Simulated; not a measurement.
# Run report: VO2, geometry relaxation (part 1 of 2)

System: VO2 (Pnnm, 6 atoms in the cell).
Method: DFT PBE, scalar-relativistic, plane waves, PAW, spin-polarised.

The structure derives from a Materials Project entry. Figures and captions count atoms from 1; the log counts them from 0 in places.

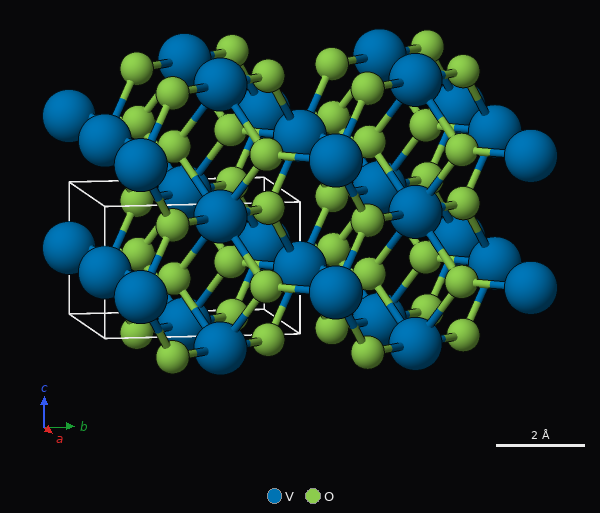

The input geometry (ball-and-stick view of the cell of the calculation, repeated 2 × 2 × 2, seen slightly off an axis).

## The input
```yaml
crystal:
  lattice:
    - [4.478754, 0.0, 0.0]
    - [0.0, 4.529512, 0.0]
    - [0.0, 0.0, 3.03751]
  atoms:
    - { symbol: V, position: [0.0, 0.0, 0.5], spin: 0.92 }
    - { symbol: V, position: [0.5, 0.5, 0.0], spin: 0.92 }
    - { symbol: O, position: [0.2999432971, 0.300100622, 0.5] }
    - { symbol: O, position: [0.7000567029, 0.699899378, 0.5] }
    - { symbol: O, position: [0.2000567029, 0.800100622, 0.0] }
    - { symbol: O, position: [0.7999432971, 0.199899378, 0.0] }
basis:
  ecutwfc: 420
  ecutrho_ratio: 4
kpoints:
  mp_grid: { grid: [6, 6, 10] }
hamiltonian:
  xc: pbe
scf:
  occupations: { method: gaussian, width: 0.05 }
output:
  forces: true
  stress: true
  eigenvalues: true
  populations: true
  efg:
    contact_densities: true
    quadrupole_moments_barn: { O: -0.02558, V: -0.052 }
magnetization:
  spin_polarized: true
relax:
  f_tol: 0.01
  max_steps: 40
```

Machine: 4 threads of Arm Neoverse V1, 112 GiB of memory available, shared host.

Launch command:
```bash
dft run input.yaml --threads 4 --pin off --max-ram 10240MiB --backend cpu --events-out ev --progress --plain --runs-dir out
```

## What the program printed
```
Warning: output.stress: scf.convergence.dr2_threshold = 1e-7 eV (the SCF's general default) is looser than the 6e-10 eV advised for a printed stress (1e-10 eV for each atom of the cell: 6). What an SCF threshold leaves in a stress goes as its square root, and in the free energy as the threshold itself, and one threshold admits the most on a small cell: of the crystals measured, under no hybrid functional and no lock of the moments, on runs that ended without the residual-converged pass, on stresses that held no estimate of that error, the worst erred by over 100 MPa in a component at 1e-7 eV an atom and by under 5 at 1e-10. Every solve of this run answers to scf.convergence.dr2_threshold, and the tensor of one is reported: a single SCF on the reported geometry and on this run's grids (its basis.xc_grid and basis.ecutrho_ratio typed), with scf.convergence.dr2_threshold at 6e-10 eV or tighter, prints it and tightens no other solve. Else set scf.convergence.dr2_threshold to 6e-10 eV or tighter. The threshold is an SCF's pass mark: one that does not reach it within its budget of iterations ends unconverged, or closes short of it on a stop that the run arms, and scf.convergence.dr2_threshold's page says what that costs each kind of run
Engine: dft, aarch64-unknown-linux-gnu
Pseudopotentials: kind: paw
Pseudopotential: V, paw, valence charge 13, recommended cutoff 420 eV (normal), V.paw
Pseudopotential: O, paw, valence charge 6, recommended cutoff 420 eV (normal), O.paw
Functional definition: PBE
  parameter kappa = 0.804
  parameter beta = 0.06672455060314922
  exchange = pbe_x(kappa = kappa, mu = beta*pi^2/3)
  correlation = pbe_c(beta = beta)
Crystal: 6 atoms, lattice volume = 61.621 Å³
Basis set: ecut = 420 eV, 1203 PW (Γ), exchange–correlation on 60×64×48 points (8 copies of the dense FFT grid, shifted against one another)
Bands: 32, of which v1, the nominal top of the filled ones, is band 25 counted from 1 (24 counted from 0)
Symmetry: 8 space group operations
Space group: Pnnm (ITA 58), of the structure as read, at distance tolerance 3.9e-5 Å
Magnetic group: BNS 58.393 (UNI 491), of the structure as read, at distance tolerance 3.9e-5 Å
k-points: 96 of 360
Non-local potential: V, projectors of the file, l = 0: 3, l = 1: 2, l = 2: 3, l = 3: 1
Non-local potential: O, projectors of the file, l = 0: 2, l = 1: 2, l = 2: 1
PAW form: soft (Blöchl's): semilocal exchange-correlation on the pseudo side does not see the compensation charge
PAW one-centre angular grid: V, 590 points (default); XC on 64 Gauss nodes
PAW one-centre angular grid: O, 110 points (default); XC on 64 Gauss nodes
Initial density: superposition of atomic densities (chi_scale 0.1, normalization cell, long waves kept (reshape's long-wave potential 0.00 eV rms))
Starting moments: Σ|m| = 1.84 μB on 2 of 6 sites
Initial wavefunctions: pseudopotential atomic-orbital guess
Functional: x = pbe(κ = 0.804, μ = 0.2195149727645171), c = pbe(β = 0.06672455060314922)
iter 1 solved again at ethr=2.44e-3 eV; its pass at ethr=3.10e-3 eV (dr2=1.22e0 eV) is discarded
SCF iter   1: F=—  HF=-8098.889061 eV  |F-HF|=—  |Δ(HF+E_count)|=         —  Δρ=2.90e-2 (↑2.81e-2 ↓2.90e-2)  dr2=1.23e0  dr2_m=1.39e-1  M=1.999 μB ∫|m|=2.171 μB  β_m=0.30  ethr=2.44e-3  ⟨swp⟩=1.0  Hψ=28498  notcnv=0
Mixer restart at iter 1: flushing history
preconditioner: auto → Kerker (q_TF=auto, 2.635 Å⁻¹)  [metal: Δε(μ)=0.001 eV  Ē_g=9.223 eV  σ=0.050 eV  W_gap=0.01  n_scr=18 (ndim 8)  ℏωp=27.6 eV  f_vac=0.000  D(μ)=4.63/eV (n_scr^D=46)]
spin=Collinear: Kerker preconditioning applied to the charge; magnetization (m = ρ↑ − ρ↓) channel mixes plain (no charge-response kernel on spin).
SCF iter   2: F=—  HF=-8098.440020 eV  |F-HF|=—  |Δ(HF+E_count)|=   4.49e-1  Δρ=2.35e-2 (↑2.35e-2 ↓2.02e-2)  dr2=6.97e-1  dr2_m=8.48e-2  M=2.000 μB ∫|m|=2.236 μB  β_m=0.61  ethr=2.44e-3  ⟨swp⟩=2.0  Hψ=7392  notcnv=0
SCF iter   3: F=—  HF=-8098.481764 eV  |F-HF|=—  |Δ(HF+E_count)|=   4.17e-2  Δρ=9.04e-3 (↑7.43e-3 ↓9.04e-3)  dr2=1.61e-1  dr2_m=7.39e-3  M=2.000 μB ∫|m|=2.405 μB  β_m=0.65  ethr=1.39e-3  ⟨swp⟩=2.1  Hψ=10026  notcnv=0  defer=5
SCF iter   4: F=—  HF=-8098.447200 eV  |F-HF|=—  |Δ(HF+E_count)|=         —  Δρ=3.80e-3 (↑3.10e-3 ↓3.80e-3)  dr2=2.59e-2  dr2_m=1.35e-3  M=2.000 μB ∫|m|=2.535 μB  β_m=0.65  ethr=3.21e-4  ⟨swp⟩=3.0  Hψ=12222  notcnv=0  defer=248
Mixer restart at iter 4: flushing history
SCF iter   5: F=—  HF=-8098.459248 eV  |F-HF|=—  |Δ(HF+E_count)|=   1.20e-2  Δρ=2.08e-3 (↑1.81e-3 ↓2.08e-3)  dr2=1.01e-2  dr2_m=3.97e-4  M=2.000 μB ∫|m|=2.549 μB  β_m=0.83  ethr=5.18e-5  ⟨swp⟩=2.0  Hψ=8552  notcnv=0  defer=284
SCF iter   6: F=—  HF=-8098.465688 eV  |F-HF|=—  |Δ(HF+E_count)|=   6.44e-3  Δρ=5.01e-4 (↑5.01e-4 ↓4.31e-4)  dr2=6.69e-4  dr2_m=5.20e-6  M=2.000 μB ∫|m|=2.565 μB  β_m=0.91  ethr=2.03e-5  ⟨swp⟩=2.0  Hψ=9769  notcnv=0  defer=284
SCF iter   7: F=—  HF=-8098.466108 eV  |F-HF|=—  |Δ(HF+E_count)|=   4.19e-4  Δρ=5.29e-4 (↑5.29e-4 ↓5.20e-4)  dr2=5.97e-4  dr2_m=2.54e-6  M=2.000 μB ∫|m|=2.568 μB  β_m=0.78  ethr=1.34e-6  ⟨swp⟩=2.0  Hψ=10424  notcnv=0  defer=284
SCF iter   8: F=—  HF=-8098.466207 eV  |F-HF|=—  |Δ(HF+E_count)|=   9.95e-5  Δρ=1.59e-4 (↑1.09e-4 ↓1.59e-4)  dr2=5.02e-5  dr2_m=1.34e-6  M=2.000 μB ∫|m|=2.566 μB  β_m=0.89  ethr=1.19e-6  ⟨swp⟩=2.2  Hψ=9006  notcnv=0  defer=284
SCF iter   9: F=—  HF=-8098.466226 eV  |F-HF|=—  |Δ(HF+E_count)|=   1.93e-5  Δρ=8.84e-5 (↑8.84e-5 ↓3.53e-5)  dr2=7.81e-6  dr2_m=5.17e-7  M=2.000 μB ∫|m|=2.564 μB  β_m=0.95  ethr=1.00e-7  ⟨swp⟩=2.2  Hψ=9814  notcnv=0  defer=284
SCF iter  10: F=—  HF=-8098.466228 eV  |F-HF|=—  |Δ(HF+E_count)|=   2.03e-6  Δρ=3.77e-5 (↑3.77e-5 ↓2.04e-5)  dr2=1.87e-6  dr2_m=4.78e-8  M=2.000 μB ∫|m|=2.564 μB  β_m=0.97  ethr=1.56e-8  ⟨swp⟩=2.0  Hψ=7983  notcnv=0  defer=284
SCF iter  11: F=-8098.466229 eV  HF=-8098.466229 eV  |F-HF|=9.70e-9  |Δ(HF+E_count)|=   1.49e-7  Δρ=2.96e-6 (↑2.96e-6 ↓2.93e-6)  dr2=1.90e-8  dr2_m=4.56e-10  M=2.000 μB ∫|m|=2.564 μB  ethr=3.74e-9  ⟨swp⟩=5.0  Hψ=21344  notcnv=0
SCF 1 converged in 11 iterations: F = -8098.466229 eV  dr2 = 1.90e-8
  greatest PAW one-centre occupation: 1.000 electrons in one spin orbital (limit 2), on the V atom at site 1 (counted from 0), in its partial waves of l = 0
relax step   1: F+E_penalty+E_count = -8098.46622858 eV  Δ(F+E_penalty+E_count) = +0.000e0 eV  max|allowed force component| = 1.369e-1 eV/Å  Δτ_max = 0.0000 Å  (11 SCF iters, dr2 threshold 2.50e-6 eV, accepted)
Initial density: handed on by an earlier stage of this run
Starting moments: Σ|m| = 1.84 μB on 2 of 6 sites; this step starts from the density that it was given
Initial wavefunctions: those handed on with the density
iter 1 solved again at ethr=2.28e-7 eV; its pass at ethr=3.10e-3 eV (dr2=1.14e-4 eV) is discarded
SCF iter   1: F=—  HF=-8098.468511 eV  |F-HF|=—  |Δ(HF+E_count)|=         —  Δρ=3.49e-4 (↑3.49e-4 ↓3.22e-4)  dr2=1.18e-4  dr2_m=2.02e-5  M=2.000 μB ∫|m|=2.565 μB  β_m=0.65  ethr=2.28e-7  ⟨swp⟩=2.0  Hψ=18612  notcnv=0  defer=213
preconditioner: auto → Kerker (q_TF=auto, 2.389 Å⁻¹)  [metal: Δε(μ)=0.004 eV  Ē_g=9.025 eV  σ=0.050 eV  W_gap=0.04  n_scr=10 (ndim 8)  ℏωp=27.6 eV  f_vac=0.013  D(μ)=4.63/eV (n_scr^D=46)]
spin=Collinear: Kerker preconditioning applied to the charge; magnetization (m = ρ↑ − ρ↓) channel mixes plain (no charge-response kernel on spin).
SCF iter   2: F=—  HF=-8098.468496 eV  |F-HF|=—  |Δ(HF+E_count)|=   1.45e-5  Δρ=1.66e-4 (↑1.66e-4 ↓1.49e-4)  dr2=3.09e-5  dr2_m=4.14e-6  M=2.000 μB ∫|m|=2.565 μB  β_m=0.65  ethr=2.28e-7  ⟨swp⟩=1.5  Hψ=7824  notcnv=0  defer=221
SCF iter   3: F=—  HF=-8098.468493 eV  |F-HF|=—  |Δ(HF+E_count)|=   3.28e-6  Δρ=2.70e-5 (↑2.57e-5 ↓2.70e-5)  dr2=9.05e-7  dr2_m=3.27e-8  M=2.000 μB ∫|m|=2.565 μB  β_m=0.81  ethr=6.19e-8  ⟨swp⟩=2.3  Hψ=9777  notcnv=0  defer=228
SCF iter   4: F=-8098.468494 eV  HF=-8098.468494 eV  |F-HF|=3.55e-8  |Δ(HF+E_count)|=   7.80e-7  Δρ=1.81e-5 (↑1.81e-5 ↓6.62e-6)  dr2=1.34e-7  dr2_m=3.56e-8  M=2.000 μB ∫|m|=2.565 μB  ethr=1.81e-9  ⟨swp⟩=4.6  Hψ=21779  notcnv=0
SCF 2 converged in 4 iterations: F = -8098.468494 eV  dr2 = 1.34e-7
relax step   2: F+E_penalty+E_count = -8098.46849362 eV  Δ(F+E_penalty+E_count) = -2.265e-3 eV  max|allowed force component| = 1.004e-1 eV/Å  Δτ_max = 0.0050 Å  (4 SCF iters, dr2 threshold 1.17e-6 eV, accepted)
SCF iter   1: F=—  HF=-8098.471393 eV  |F-HF|=—  |Δ(HF+E_count)|=         —  Δρ=9.85e-4 (↑9.85e-4 ↓8.48e-4)  dr2=8.96e-4  dr2_m=1.57e-4  M=2.000 μB ∫|m|=2.568 μB  β_m=0.65  ethr=1.37e-5  ⟨swp⟩=2.1  Hψ=13519  notcnv=0  defer=295
preconditioner: auto → Kerker (q_TF=auto, 2.389 Å⁻¹)  [metal: Δε(μ)=0.006 eV  Ē_g=9.033 eV  σ=0.050 eV  W_gap=0.06  n_scr=10 (ndim 8)  ℏωp=27.6 eV  f_vac=0.014  D(μ)=5.58/eV (n_scr^D=66)]
spin=Collinear: Kerker preconditioning applied to the charge; magnetization (m = ρ↑ − ρ↓) channel mixes plain (no charge-response kernel on spin).
SCF iter   2: F=—  HF=-8098.471277 eV  |F-HF|=—  |Δ(HF+E_count)|=   1.16e-4  Δρ=4.78e-4 (↑4.78e-4 ↓3.91e-4)  dr2=2.37e-4  dr2_m=3.42e-5  M=2.000 μB ∫|m|=2.569 μB  β_m=0.65  ethr=1.79e-6  ⟨swp⟩=1.1  Hψ=7744  notcnv=0  defer=287
SCF iter   3: F=—  HF=-8098.471244 eV  |F-HF|=—  |Δ(HF+E_count)|=   3.33e-5  Δρ=7.52e-5 (↑7.51e-5 ↓7.52e-5)  dr2=6.78e-6  dr2_m=3.32e-7  M=2.000 μB ∫|m|=2.570 μB  β_m=0.76  ethr=4.73e-7  ⟨swp⟩=2.3  Hψ=10126  notcnv=0  defer=287
SCF iter   4: F=—  HF=-8098.471249 eV  |F-HF|=—  |Δ(HF+E_count)|=   4.79e-6  Δρ=5.07e-5 (↑5.07e-5 ↓2.24e-5)  dr2=1.16e-6  dr2_m=2.95e-7  M=2.000 μB ∫|m|=2.570 μB  β_m=0.88  ethr=1.36e-8  ⟨swp⟩=2.5  Hψ=10021  notcnv=0  defer=287
SCF iter   5: F=—  HF=-8098.471251 eV  |F-HF|=—  |Δ(HF+E_count)|=   1.76e-6  Δρ=2.76e-5 (↑2.76e-5 ↓9.77e-6)  dr2=3.76e-7  dr2_m=9.01e-8  M=2.000 μB ∫|m|=2.570 μB  β_m=0.94  ethr=2.31e-9  ⟨swp⟩=2.2  Hψ=10799  notcnv=0  defer=287
SCF iter   6: F=-8098.471251 eV  HF=-8098.471251 eV  |F-HF|=6.74e-8  |Δ(HF+E_count)|=   3.30e-7  Δρ=8.15e-6 (↑8.15e-6 ↓5.15e-6)  dr2=7.70e-8  dr2_m=2.76e-9  M=2.000 μB ∫|m|=2.570 μB  ethr=7.52e-10  ⟨swp⟩=5.0  Hψ=24065  notcnv=0
SCF 3 converged in 6 iterations: F = -8098.471251 eV  dr2 = 7.70e-8
relax step   3: F+E_penalty+E_count = -8098.47125087 eV  Δ(F+E_penalty+E_count) = -2.757e-3 eV  max|allowed force component| = 6.538e-3 eV/Å  Δτ_max = 0.0120 Å  (6 SCF iters, dr2 threshold 6.30e-7 eV, accepted)
iter 1 solved again at ethr=4.79e-11 eV; its pass at ethr=3.10e-3 eV (dr2=2.39e-8 eV) is discarded
SCF iter   1: F=—  HF=-8098.471251 eV  |F-HF|=—  |Δ(HF+E_count)|=         —  Δρ=5.68e-6 (↑5.68e-6 ↓3.44e-6)  dr2=2.39e-8  dr2_m=2.11e-9  M=2.000 μB ∫|m|=2.570 μB  β_m=0.65  ethr=4.79e-11  ⟨swp⟩=1.0  Hψ=16896  notcnv=0
preconditioner: auto → Kerker (q_TF=auto, 2.389 Å⁻¹)  [metal: Δε(μ)=0.006 eV  Ē_g=9.033 eV  σ=0.050 eV  W_gap=0.07  n_scr=10 (ndim 8)  ℏωp=27.6 eV  f_vac=0.014  D(μ)=5.50/eV (n_scr^D=66)]
spin=Collinear: Kerker preconditioning applied to the charge; magnetization (m = ρ↑ − ρ↓) channel mixes plain (no charge-response kernel on spin).
SCF iter   2: F=-8098.471251 eV  HF=-8098.471251 eV  |F-HF|=5.81e-10  |Δ(HF+E_count)|=  9.29e-10  Δρ=2.45e-6 (↑2.45e-6 ↓1.10e-6)  dr2=3.65e-9  dr2_m=6.34e-10  M=2.000 μB ∫|m|=2.570 μB  ethr=4.79e-11  ⟨swp⟩=1.9  Hψ=18242  notcnv=0
SCF 4 converged in 2 iterations: F = -8098.471251 eV  dr2 = 3.65e-9
relax step   4: F+E_penalty+E_count = -8098.47125093 eV  Δ(F+E_penalty+E_count) = -5.667e-8 eV  max|allowed force component| = 6.549e-3 eV/Å  Δτ_max = 0.0000 Å  (2 SCF iters, accepted)
```

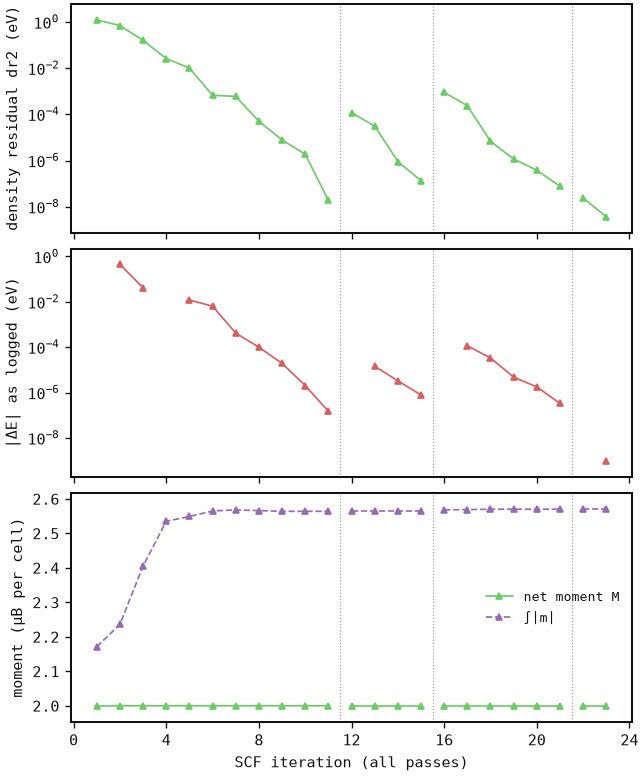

Convergence of the self-consistent field: density residual dr2, size of the energy change and magnetic moment against the SCF iteration. The dotted lines part the SCF passes of the relaxation: geometry steps, rejected trials and re-solves on a re-selected basis. The passes take 11, 4, 6 and 2 iterations. The net moment stays at 2.0 μB per cell.

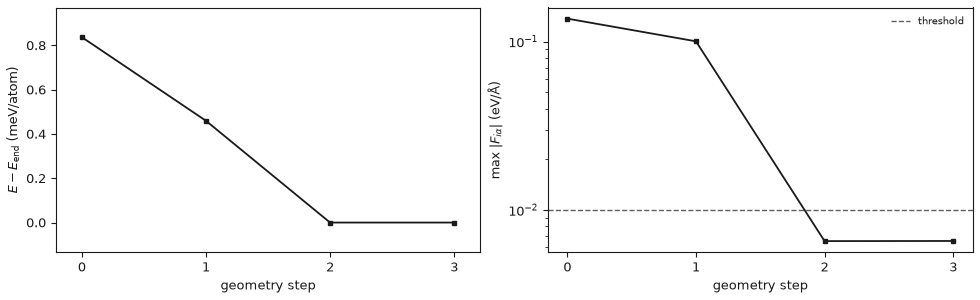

Progress of the relaxation, step by step (the first geometry is step 0 here and step 1 in the log).

The PBE relaxation behind this (6 atoms in its input) took 26 s on 4 threads of Arm Neoverse V1. The machine was shared with other jobs. The program was a development build.
